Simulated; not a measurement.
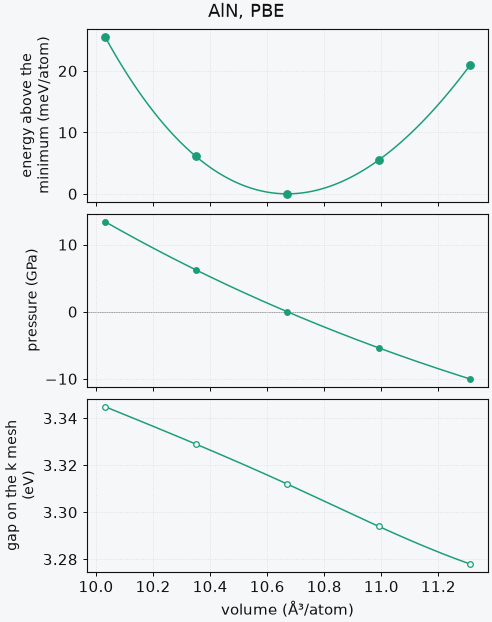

Method: third-order Birch-Murnaghan fit to density functional energies at scaled volumes of the given relaxed cell, shape and atoms relaxed at each volume (as far as symmetry leaves them free); energies count from the fitted minimum; plane waves with PAW datasets, Γ-centred k mesh. Level: PBE, no spin polarisation.

- wave cutoff: 420 eV
- k mesh: 10×10×10
- occupations: Gaussian
- smearing width: 0.02 eV

Cell as given: a = 3.114 Å, b = 3.114 Å, c = 3.114 Å, α = 60.00°, β = 60.00°, γ = 60.00°; 2 atoms.

**Figure.** Energy above the minimum, pressure and gap on the k mesh against volume for AlN, space group F-43m (No. 216).

A third-order Birch–Murnaghan fit gives V0 = 10.67 Å³/atom, B0 = 193 GPa and B′ = 4.1. The energy above the minimum is 25.6 meV/atom at volume 10.031 Å³/atom and 21.0 meV/atom at 11.311 Å³/atom; the lowest computed point is at volume 10.671 Å³/atom (0.0 meV/atom), and no other minimum shows. The pressure falls from 13.45 GPa at volume 10.031 Å³/atom to −10.01 GPa at 11.311 Å³/atom, and changes sign near 10.67 Å³/atom. The gap on the k mesh stays open and runs from 3.345 eV at volume 10.031 Å³/atom to 3.278 eV at 11.311 Å³/atom.

Wall time of the runs with 2 atoms in the input, where recorded: PBE single point (4 runs), 1.2 to 1.3 s each; PBE cell relaxation, 9.6 s. They ran on one thread of Arm Neoverse V1. Each time covers all that its run computed. The hosts were shared with other jobs. The program was a development build.
